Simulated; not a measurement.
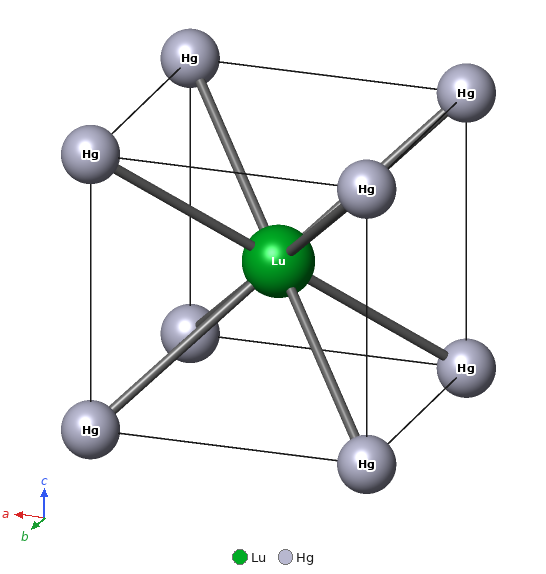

Ball-and-stick representation of a periodic structure, projected from a general direction. The parallelepiped is the conventional unit cell.

**What is the chemical formula?**

LuHg. The cell holds 1 Lu, 1 Hg, counting shared atoms by their share.

**State the lattice type.**

Primitive cubic.

**Give the space group.**

Pm-3m (No. 221), with Lu on 1b and Hg on 1a.

**Give the prototype.**

Caesium chloride (CsCl, B2) type.

**What are the neighbours of Lu?**

Each Lu has eight Hg in a cubic arrangement.

**What extended units do the bonds make?**

The bonds build a three-dimensional framework.

The starting point was a structure as deposited in the Crystallography Open Database. The cell was then strained or its atoms displaced on purpose. A calculation with the program used it as input.

At this level of theory the cell isn't at rest (stretched, at -8 GPa), so its distances can differ from those at equilibrium, the more so the softer the solid.

Time and hardware: the run behind this (2 atoms in its input) took 7.9 s of wall time on one thread of Arm Neoverse V1, with a peak memory of 0.43 GiB. The host was shared, and the program was a development build.
